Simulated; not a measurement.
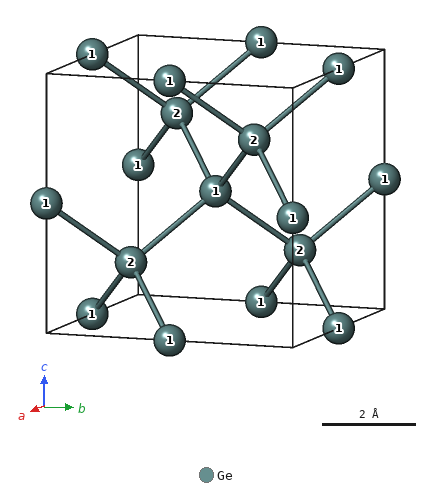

**Figure 1.** The structure as given in the input (ball-and-stick view of the cell 4 times as large as that of the calculation, set on its symmetry axes, seen slightly off an axis; atoms are numbered from 1 in the order of the input). Near neighbours in the crystal (not all of them lie inside the picture): Ge has 4 Ge at 2.46 Å.

**Ge: field-gradient calculation**

Ge (Fd-3m, 2 atoms in the cell), computed with DFT, PBEsol, PAW with the program's default frozen-core files, scalar-relativistic, no spin polarisation.

The structure derives from an entry of the Crystallography Open Database. It belongs to a series of runs on one base structure; here: volume scaled by 1.01, PAW files. Figures and captions count atoms from 1; the log counts them from 0 in places.

Output:
```
Engine: dft, x86_64-unknown-linux-gnu
Pseudopotentials: kind: paw
Pseudopotential: Ge, paw, valence charge 14, recommended cutoff 420 eV (normal), Ge.paw
Functional definition: PBEsol
  exchange = pbesol_x
  correlation = pbesol_c
Crystal: 2 atoms, lattice volume = 45.724 Å³
Basis set: ecut = 420 eV, 893 PW (Γ), exchange–correlation on 54×54×54 points (8 copies of the dense FFT grid, shifted against one another)
Bands: 18, of which v1, the nominal top of the filled ones, is band 14 counted from 1 (13 counted from 0)
Symmetry: 48 space group operations
Space group: Fd-3m (ITA 227), of the structure as read, at distance tolerance 3.6e-5 Å
k-points: 56 of 1331
Non-local potential: Ge, projectors of the file, l = 0: 2, l = 1: 2, l = 2: 3, l = 3: 1
PAW form: soft (Blöchl's): semilocal exchange-correlation on the pseudo side does not see the compensation charge
PAW frozen core: Ge, regenerated for the run's functional, and the local potential with it (the file was generated under x = pbe(κ = 0.804, μ = 0.2195149727645171), c = pbe(β = 0.06672455060314922))
PAW one-centre angular grid: Ge, 590 points (default); XC on 64 Gauss nodes
Initial density: superposition of atomic densities (neutral atoms: chi_scale 0, normalization atom), corrected by the library's trained network
Initial wavefunctions: pseudopotential atomic-orbital guess
Functional: x = pbesol(κ = 0.804, μ = 0.12345679012345678), c = pbesol(β = 0.046)
SCF iter   1: F=—  HF=-8506.993765 eV  |F-HF|=—  |Δ(HF+E_count)|=         —  Δρ=2.59e-3  dr2=3.73e-3  ethr=1.77e-3  ⟨swp⟩=6.0  Hψ=4814  notcnv=0
preconditioner: auto → Kerker (q_TF=auto, 2.514 Å⁻¹)  [metal: Δε(μ)=0.100 eV  Ē_g=23.314 eV  σ=0.050 eV  W_gap=0.39  n_scr=14 (ndim 8)  ℏωp=29.1 eV  f_vac=0.077  D(μ)=0.07/eV (n_scr^D=0)]
SCF iter   2: F=—  HF=-8506.992425 eV  |F-HF|=—  |Δ(HF+E_count)|=   1.34e-3  Δρ=1.83e-3  dr2=2.05e-3  ethr=1.33e-5  ⟨swp⟩=1.2  Hψ=1473  notcnv=0
SCF iter   3: F=—  HF=-8506.992512 eV  |F-HF|=—  |Δ(HF+E_count)|=   8.70e-5  Δρ=9.36e-4  dr2=2.23e-4  ethr=7.31e-6  ⟨swp⟩=2.0  Hψ=1793  notcnv=0
SCF iter   4: F=—  HF=-8506.992431 eV  |F-HF|=—  |Δ(HF+E_count)|=   8.18e-5  Δρ=3.74e-4  dr2=1.19e-4  ethr=7.96e-7  ⟨swp⟩=2.0  Hψ=1793  notcnv=0
SCF iter   5: F=—  HF=-8506.992395 eV  |F-HF|=—  |Δ(HF+E_count)|=   3.53e-5  Δρ=2.25e-4  dr2=1.43e-5  ethr=4.26e-7  ⟨swp⟩=2.0  Hψ=1793  notcnv=0
SCF iter   6: F=—  HF=-8506.992412 eV  |F-HF|=—  |Δ(HF+E_count)|=   1.64e-5  Δρ=3.87e-5  dr2=3.18e-7  ethr=5.11e-8  ⟨swp⟩=2.0  Hψ=1795  notcnv=0
SCF iter   7: F=—  HF=-8506.992412 eV  |F-HF|=—  |Δ(HF+E_count)|=   3.51e-7  Δρ=2.02e-5  dr2=7.27e-8  ethr=3.57e-10  ⟨swp⟩=8.6  Hψ=6963  notcnv=0
SCF iter   8: F=-8506.992412 eV  HF=-8506.992412 eV  |F-HF|=1.49e-8  |Δ(HF+E_count)|=   6.16e-8  Δρ=5.63e-6  dr2=5.93e-9  ethr=2.60e-10  ⟨swp⟩=7.0  Hψ=5893  notcnv=0
SCF 1 converged in 8 iterations: F = -8506.992412 eV  dr2 = 5.93e-9
  greatest PAW one-centre occupation: 0.998 electrons in one spin orbital (limit 2), on the Ge atom at site 1 (counted from 0), in its partial waves of l = 2
SCF converged after 8 iterations
Free energy (F): -8506.992412 eV
Harris-Foulkes:  -8506.992412 eV  (|F-HF|=1.49e-8)
Internal energy: -8506.991785 eV  (E = F + TS)
E sigma→0 (E₀):  -8506.992099 eV
Entropy (-TS):   -0.000627 eV (-0.313 meV/atom)
Fermi energy:    8.316740 eV
--- Per-component energies (eV) ---
  E_band       = -305.602347
  E_kinetic    = 222.981635
  E_local      = -4958.291034  (includes V_loc(G=0)·N_el)
  E_nonlocal   = 840.240563
  E_hartree    = 2172.695945
  E_xc         = -149.887493
  E_vxc        = -129.398271  (∫ρ·V_xc dr)
  E_paw        = -3958.198694  (= ΣΔE_a)
  E_vpaw       = -626.534292  (= ΣTr[D̂ρ^β])
  E_aug_tail   = 0.000816  (compensation charges beyond the density's cutoff)
  E_ewald      = -2678.369395
  E_core_change = 1.835872  (= ΣΔE_core)
  E_smearing   = -0.000627  (= −TS)
  E_closure    = 0.000000  (closes the sum)
  Σ components = -8506.992412   (vs F -8506.992412, Δ=0.00e0)
--- Forces (eV/Å), atoms counted from 1 ---
  atom   1  Ge    -0.00000000    -0.00000000     0.00000000
  atom   2  Ge    -0.00000000    -0.00000000     0.00000000
  max |Σ_I F_I| component: 3.70e-17 eV/Å
--- Stress (GPa, compression-positive) ---
       -0.013795      -0.000000      -0.000000
        0.000000      -0.013795      -0.000000
        0.000000      -0.000000      -0.013795
  P = ⅓ Tr σ = -0.0138 GPa (-0.138 kbar)
--- PAW observables at the nuclei: V_zz in 10²¹ V/m², potentials from the cell's mean, atoms counted from 1 ---
  atom   1  Ge V_zz =    +0.000000   η = 0.0000   by run symmetry: forbidden
            electrostatic potential = -4321.228969 V   contact ρ = 209849.645256 e/Å³
  atom   2  Ge V_zz =    +0.000000   η = 0.0000   by run symmetry: forbidden
            electrostatic potential = -4321.228969 V   contact ρ = 209849.645256 e/Å³
--- Band table (eV; the first three rows and the last of 56) ---
  k-point 0: bands = ["-16.4852", "-16.4852", "-16.4852", "-16.4497", "-16.4497", "-16.2433", "-16.2433", "-16.2433", "-16.2311", "-16.2311", "-4.4088", "8.2057", "8.3117", "8.3117", "8.3117", "10.8339", "10.8339", "10.8339"]
  k-point 1: bands = ["-16.4900", "-16.4900", "-16.4839", "-16.4432", "-16.4432", "-16.2511", "-16.2511", "-16.2449", "-16.2243", "-16.2243", "-4.3085", "6.5861", "8.1181", "8.1181", "9.2238", "11.0924", "11.0924", "11.2861"]
  k-point 2: bands = ["-16.4981", "-16.4981", "-16.4803", "-16.4306", "-16.4306", "-16.2621", "-16.2621", "-16.2491", "-16.2156", "-16.2156", "-4.0123", "4.8323", "7.7257", "7.7257", "9.1353", "11.6033", "11.6033", "12.6307"]
  k-point 55: bands = ["-16.5338", "-16.5284", "-16.4080", "-16.3783", "-16.3543", "-16.3356", "-16.3269", "-16.3014", "-16.1817", "-16.1766", "-0.8262", "-0.0931", "4.1610", "4.8165", "11.4886", "12.9227", "13.3399", "13.4002"]
```

File rho_z.tsv:
```
# z_ang	rho[e/angstrom^3]
# format = dft-planar-average/11
# lattice	0.000000000	2.838167976	2.838167976
# lattice	2.838167976	0.000000000	2.838167976
# lattice	2.838167976	2.838167976	0.000000000
# sites	2
# site	32	2.838167976	2.838167976	2.838167976
# site	32	4.257251964	4.257251964	4.257251964
0.000000	1.371129e-1
0.148658	1.179500e-1
0.297317	1.073039e-1
0.445975	1.022672e-1
0.594633	1.030184e-1
0.743292	1.093847e-1
0.891950	1.217709e-1
1.040609	1.437919e-1
1.189267	1.820599e-1
1.337925	2.540433e-1
1.486584	3.995078e-1
1.635242	6.738861e-1
1.783900	1.067351e0
1.932559	1.398819e0
2.081217	1.434019e0
2.229875	1.179305e0
2.378534	8.914849e-1
2.527192	7.958581e-1
2.675850	9.514044e-1
2.824509	1.257845e0
2.973167	1.458552e0
3.121826	1.336661e0
3.270484	9.646939e-1
3.419142	5.912957e-1
3.567801	3.531038e-1
3.716459	2.311757e-1
3.865117	1.703171e-1
```

File v_z.tsv:
```
# z_ang	v_es[eV]	v_tot[eV]
# format = dft-planar-average/11
# xc	pbesol
# density_cutoff_ev	1680
# datasets	Ge=:simpson_from_first_knot:soft:shift=-1170623
# lattice	0.000000000	2.838167976	2.838167976
# lattice	2.838167976	0.000000000	2.838167976
# lattice	2.838167976	2.838167976	0.000000000
# sites	2
# site	32	2.838167976	2.838167976	2.838167976
# site	32	4.257251964	4.257251964	4.257251964
0.000000	8.523622e0	7.906813e-1
0.148658	9.486904e0	2.053854e0
0.297317	1.005294e1	2.804387e0
0.445975	1.029369e1	3.126118e0
0.594633	1.025972e1	3.080799e0
0.743292	9.945927e0	2.661576e0
0.891950	9.283098e0	1.786064e0
1.040609	8.229110e0	4.030934e-1
1.189267	6.938277e0	-1.330548e0
1.337925	5.609261e0	-3.207564e0
1.486584	4.335645e0	-5.087890e0
1.635242	3.141769e0	-6.867858e0
1.783900	2.040175e0	-8.490769e0
1.932559	9.802158e-1	-9.993282e0
2.081217	-2.937243e-2	-1.134991e1
2.229875	-8.264496e-1	-1.240161e1
2.378534	-1.286933e0	-1.302902e1
2.527192	-1.407196e0	-1.320007e1
2.675850	-1.205003e0	-1.291474e1
2.824509	-6.562220e-1	-1.217560e1
2.973167	2.105195e-1	-1.103251e1
3.121826	1.244122e0	-9.627150e0
3.270484	2.308722e0	-8.098691e0
3.419142	3.431410e0	-6.436992e0
3.567801	4.647342e0	-4.623482e0
3.716459	5.938042e0	-2.733470e0
3.865117	7.270884e0	-8.767556e-1
```

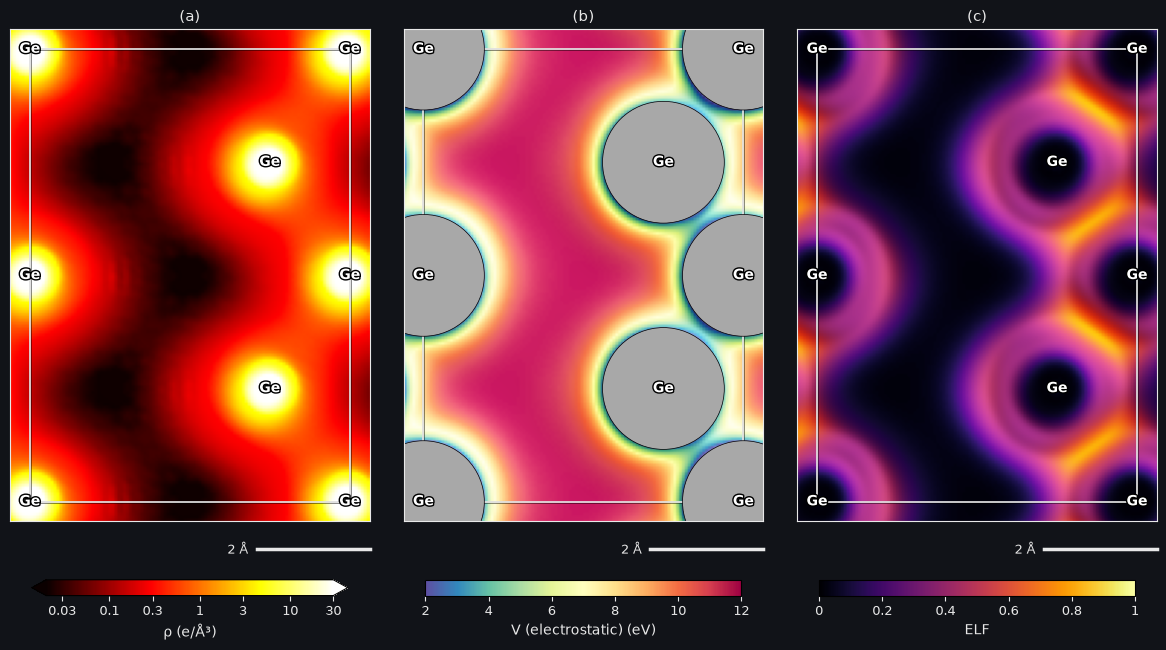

**Figure 2.** (a) valence charge density (pseudo); (b) electrostatic potential (local pseudopotential plus Hartree) felt by an electron; (c) electron localisation function on the (011) plane of the conventional cell. Grey discs, where drawn, cover atomic cores. Away from the nuclei the density in this plane falls to 0.02 e/Å³ at its lowest. Outside the cores the potential energy rises away from the atoms and is highest about 2.4 Å from the nearest atoms; outside the discs it spans about 10 eV, and its zero is arbitrary. The plotted fields are those of the smooth pseudo-waves, so they aren't physical inside the PAW spheres.

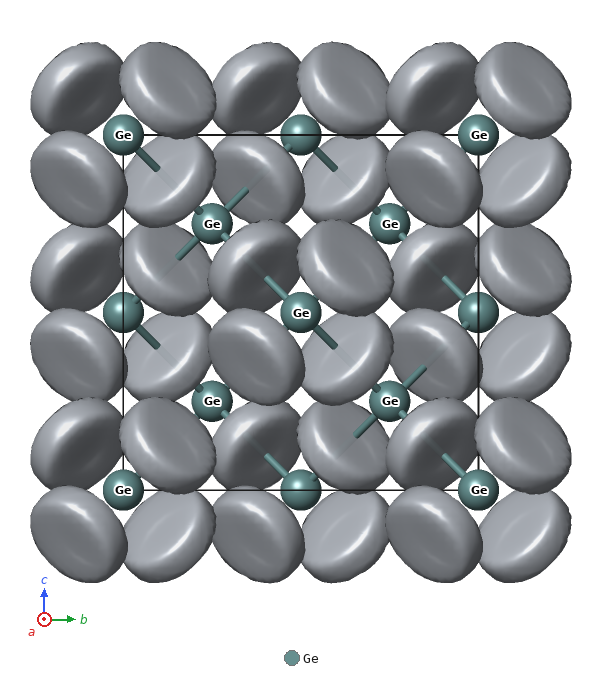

**Figure 3.** Isosurface of the electron localisation function at 0.55 (grey), seen along the a axis. Core shells and regions of very low density are left out. Sticks mark near contacts. The outline is the cell set on symmetry axes. Values along some short contacts: Ge–Ge (2.46 Å): the ELF peaks at about 0.75 between the atoms, which marks a covalent bond.

The run was set up as follows.

Input file:
```yaml
crystal:
  lattice:
    - [0.0, 2.838167976, 2.838167976]
    - [2.838167976, 0.0, 2.838167976]
    - [2.838167976, 2.838167976, 0.0]
  atoms:
    - { symbol: Ge, position: [0.5, 0.5, 0.5] }
    - { symbol: Ge, position: [0.75, 0.75, 0.75] }
kpoints:
  mp_grid: { grid: [11, 11, 11] }
scf:
  occupations: { method: fermi_dirac, width: 0.05 }
hamiltonian:
  xc: pbesol
  pseudopotentials: { kind: paw }
output:
  forces: true
  stress: true
  eigenvalues: true
  efg: { contact_densities: true }
  write_density: true
  write_potential: true
  elf: true
  volumetric_format: npy
```

Launch command:
```bash
dft run input.yaml --threads 1 --pin off --max-ram 3072MiB --backend cpu --events-out ev --progress --plain --runs-dir out
```

Results in brief:

- outcome: converged
- space group (tolerance 0.01 Å): Fd-3m (227)
- electrons treated: 28
- free energy: −8506.9924 eV
- Fermi energy: 8.317 eV
- pressure: −0.01 GPa
- field gradient V_zz (10²¹ V/m²): zero at all sites
- largest force (length of the vector): under 0.001 eV/Å
- hardware: 1 thread of Intel Xeon (Sapphire Rapids), 64 GiB of memory available, shared host
- wall time: 3.3 s
- peak memory: 0.42 GiB
